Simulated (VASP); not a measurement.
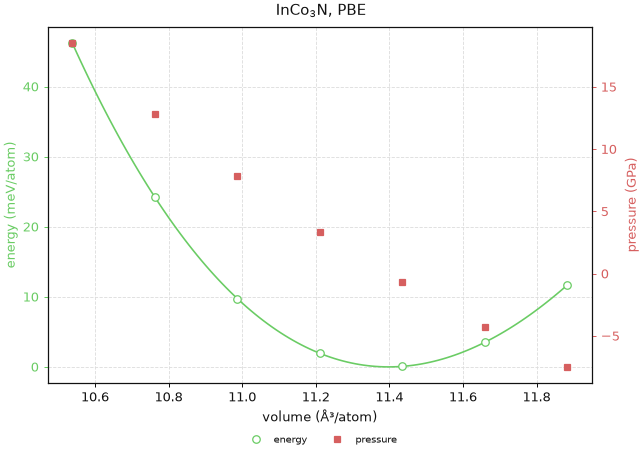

Calculation (VASP 6.6.1): plane-wave DFT, collinear spins; energies at scaled volumes of the given cell, shape and fractions fixed, counted from the fit's minimum, third-order Birch-Murnaghan fit. Level: PBE, collinear spin.

```json
{"setting": "k mesh", "value": "7×7×7"}
{"setting": "occupations", "value": "Fermi–Dirac"}
{"setting": "smearing width", "value": "0.05 eV"}
{"setting": "potentials", "value": "VASP PAW PBE potentials, recommended"}
{"setting": "wave cutoff", "value": "520 eV"}
```

Cell as given: a = 3.827 Å, b = 3.827 Å, c = 3.827 Å, α = 90.00°, β = 90.00°, γ = 90.00°; 5 atoms.

Caption: Energy and pressure against volume for InCo₃N, space group Pm-3m (No. 221).

A third-order Birch–Murnaghan fit gives V0 = 11.40 Å³/atom, B0 = 196 GPa and B′ = 4.8. The energy is 46.18 meV/atom at volume 10.54 Å³/atom and 11.71 meV/atom at 11.88 Å³/atom; the lowest computed point is at volume 11.44 Å³/atom (0.07 meV/atom), in a single well. The pressure falls from 18.52 GPa at volume 10.54 Å³/atom to −7.49 GPa at 11.88 Å³/atom, and changes sign near 11.40 Å³/atom.

Wall-clock times with 5 atoms in the input: PBE single point, 59 s; PBE equation of state (7 runs), 58 s to 9.6 min each. They ran on one MPI rank of Intel Xeon Platinum 8559C (Emerald Rapids). Launch command: `mpirun -np 1 vasp_std > vasp.out`. Each time covers all that its run computed. The hosts were shared with other jobs.
